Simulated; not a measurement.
```yaml
crystal:
  lattice:
    - [3.01187, 0.00000, 0.00000]
    - [-1.50594, 2.60836, 0.00000]
    - [0.00000, 0.00000, 7.47364]
  atoms:
    - { symbol: Ta, position: [0.66667, 0.33333, 0.82607] }
    - { symbol: Ta, position: [0.33333, 0.66667, 0.17393] }
    - { symbol: Ta, position: [0.00000, 0.00000, 0.50000] }
    - { symbol: N, position: [0.00000, 0.00000, 0.00000] }
```

Space group P-3m1; a cell that goes back to a database of computed crystals (as listed there, or changed since), not necessarily the ambient phase; not relaxed (largest force 0.4 eV/Å); computed pressure about −9 GPa in this cell.

Computed with an electronic-structure code, Kohn-Sham DFT of a periodic cell, LDA, built-in PAW.

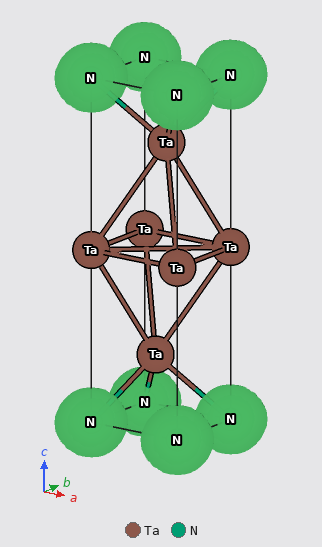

Ta3N. Isosurface of the ELF at 0.75 (green), seen slightly off an axis. Core shells and regions of very low density are left out. Sticks mark near contacts.

Question: What do the ELF domains correspond to?

Answer: The surface consists of one region wrapped around N (its valence shell), counted in one cell of 4 atoms. Any copies at cell faces, edges or corners count once.

Values along some short contacts:
Ta–N (2.17 Å): the ELF peaks at about 0.80 in the valence shell of N, 0.7 Å from its nucleus, and drops to about 0.20 between the two atoms: no shared electron pair shows on this line. Ta–Ta (2.99 Å): the ELF is about 0.35 at the midpoint.

Question: Does the calculation give a band gap?

Answer: It has no gap at the Fermi level in this calculation; for some compounds with open d or f shells that is a failure of the functional, or of the magnetic order tried, and not a property.

Cost: a run of the LDA single point behind this (4 atoms in its input) took 1.7 s of wall time on 2 threads of Intel Xeon 6975P-C (Granite Rapids), with a peak memory of 0.38 GiB. The command was `dft run input.yaml --threads 2 --pin off --max-ram 5632MiB --backend cpu --events-out ev --progress --plain --runs-dir out`. The host was shared, so the time is rough. The program was a development build.
